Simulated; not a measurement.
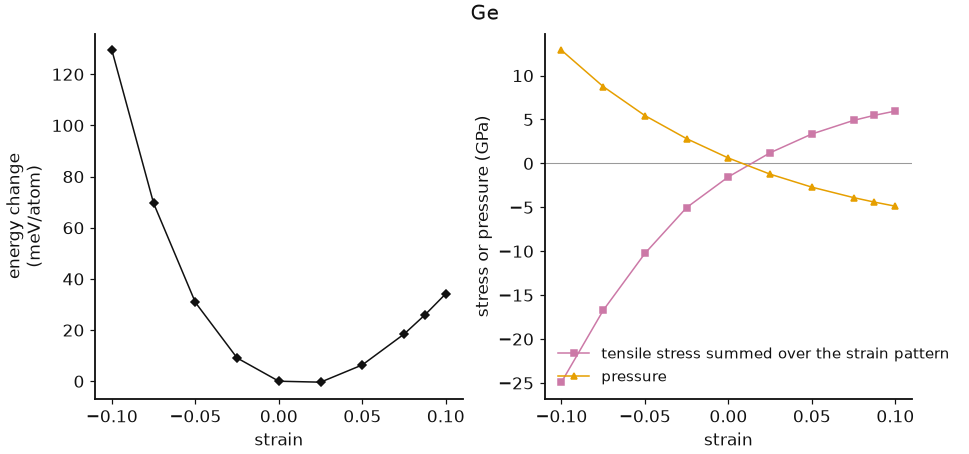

**Figure.** Energy change, tensile stress summed over the strain pattern and pressure against strain for Ge, space group I4_1/amd (No. 141).

The energy falls towards positive values, so the start isn't a stationary minimum along this path. The energy change is 129 meV/atom at strain −0.1000 and 34 meV/atom at 0.1000; the lowest computed point is at strain 0.0250 (0 meV/atom). The tensile stress summed over the strain pattern rises from −24.9 GPa at strain −0.1000 to 6.0 GPa at 0.1000, and changes sign near 0.014. The pressure falls from 12.9 GPa at strain −0.1000 to −4.9 GPa at 0.1000, and changes sign near 0.008. The slope of stress against strain at the start, which at zero pressure is the clamped-ion constant C33, is 129 GPa.

How it was computed, with an electronic-structure code: homogeneous strain of a crystal along one Voigt pattern with engineering shear, fractional coordinates fixed, by plane-wave density functional theory with PAW datasets, free energies less that of the undisturbed cell, pressure positive in compression; scalar-relativistic. Level: r2SCAN, no spin polarisation.

```csv
setting,value
wave cutoff,500 eV
k mesh,20×20×20
occupations,Gaussian
smearing width,0.15 eV
k shift,"(0, 0, 0) (mesh steps)"
start,as given
strain pattern,"(0, 0, 1, 0, 0, 0) (xx yy zz yz xz xy with engineering shear)"
```

Structure:
```xyz
2
Lattice="-2.5745 2.5745 1.3974 2.5745 -2.5745 1.3974 2.5745 2.5745 -1.3974" Properties=species:S:1:pos:R:3 pbc="T T T"
Ge    2.5745    0.0000    0.6987
Ge    0.0000    0.0000    1.3974
```

Limits of the calculation: reference crystal is not relaxed.

Time and hardware: 9 of the runs behind this (r2SCAN single point; inputs of 2 atoms) needed 19 to 24 s of wall time each (median 20 s), on one thread of Intel Xeon 6975P-C (Granite Rapids). Launch command: `dft run input.yaml --threads 1 --pin off --max-ram 2560MiB --backend cpu --events-out ev --progress --plain --runs-dir out`. The hosts were shared, and the program was a development build.
